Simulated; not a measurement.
Take the following structure.

```xyz
8
Lattice="4.6290 0.0000 0.0000 0.0000 4.6290 0.0347 0.0000 0.0347 4.6290" Properties=species:S:1:pos:R:3 pbc="T T T"
O     3.4717    1.1659    1.1659
O     1.1572    3.4804    1.1833
O     1.1572    1.1833    3.4804
Zn    0.0000    0.0000    0.0000
O     3.4717    3.4978    3.4978
Zn    2.3145    2.3145    0.0174
Zn    2.3145    4.6464    2.3492
Zn    0.0000    2.3319    2.3319
```

### Interpret the file: composition, symmetry and coordination.

The material is ZnO. Strictly the space group is Imm2 (No. 44, within 0.01 Å). It is a distorted form of a face-centred cubic structure, space group F-43m (No. 216) within 0.25 Å: zinc blende (sphalerite type). Counting shared atoms by their share gives 4 Zn, 4 O, or 8 atoms. The O atoms are each bonded to four Zn in a tetrahedral arrangement at 1.99 to 2.01 Å. Each Zn atom is coordinated by four O in a tetrahedral arrangement at 1.99 to 2.01 Å. The bonds build a three-dimensional framework.

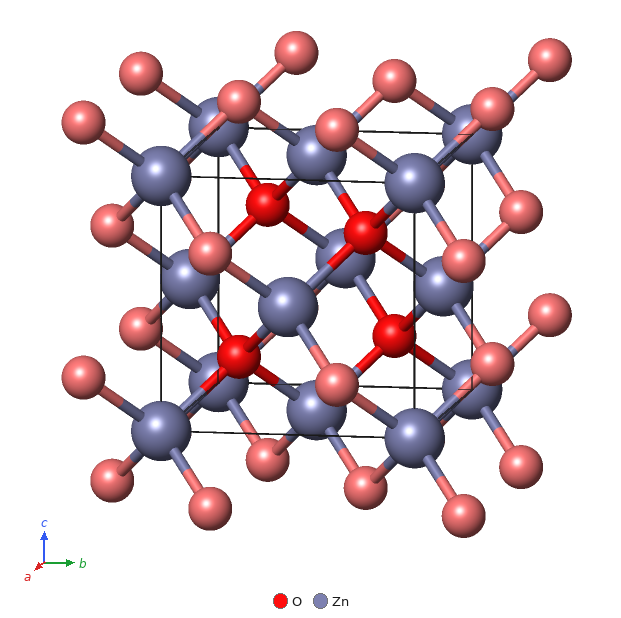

The crystal in a ball-and-stick representation, seen slightly off an axis. One drawn cell (a repeat of the simulation cell) is framed, with atoms on its boundary repeated. Bonds that leave the box are completed with the atoms at their other ends, in fainter colours. Colours: zinc blue, oxygen red.

The model was built from a structure as deposited in the Crystallography Open Database. The cell was then strained or its atoms displaced on purpose. It was run through an electronic-structure code as a DFT input.

At this level of theory the cell isn't at rest (stretched, at -12 GPa), so its distances can differ from those at equilibrium, the more so the softer the solid.

Timing: the LDA single point behind this (2 atoms in its input) took 3.5 s on one thread (processor not recorded). The program was a development build.
